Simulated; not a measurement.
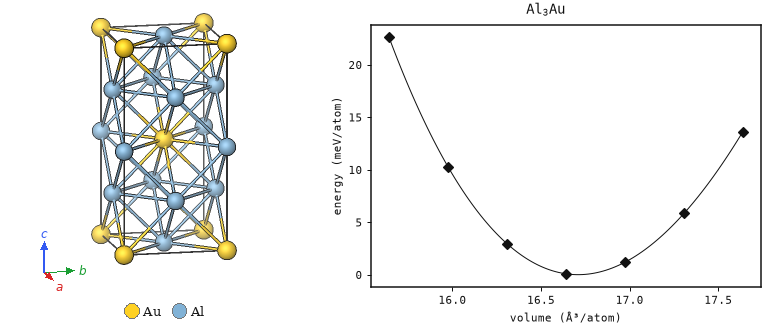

The picture above shows the energy against volume for Al₃Au, space group I4/mmm (No. 139). The conventional cell is drawn beside the plot.

Starting cell:
```
Au Al
1.0
    -2.02533    2.02533    4.05660
     2.02533   -2.02533    4.05660
     2.02533    2.02533   -4.05660
Au Al
1 3
Direct
  0.00000 0.00000 0.00000
  0.50000 0.50000 0.00000
  0.25000 0.75000 0.50000
  0.75000 0.25000 0.50000
```

How it was computed, with an electronic-structure code: plane-wave DFT, no spin polarisation; energies at scaled volumes of the given cell, shape and fractions fixed, counted from the fit's minimum, third-order Birch-Murnaghan fit. Level: PBE.

- k mesh: 9×9×9
- occupations: Fermi–Dirac
- smearing width: 0.05 eV
- potentials: built-in PAW
- wave cutoff: 420 eV
- density cutoff: 1680 eV

From this curve and the settings, what does the calculation give for the pressure at the same points?

The pressure falls from 7.24 GPa at volume 15.64 Å³/atom to −4.46 GPa at 17.64 Å³/atom, and changes sign near 16.71 Å³/atom.

```
volume (Å³/atom)  pressure (GPa)
           15.64            7.24
           15.97            4.69
           16.31            2.41
           16.64            0.39
           16.97           -1.42
           17.31           -3.03
           17.64           -4.46
```

Caveats: spin-orbit coupling left out, heavy elements; the atomic fractions, and in a volume scan the shape, are frozen while scaling, which makes layered, chain and framework solids too stiff.

The PBE equation of state behind this (4 atoms in its input) took 16 s of wall time on 2 threads of AMD EPYC 7R43 (Zen 3). The host was shared, and the program was a development build.
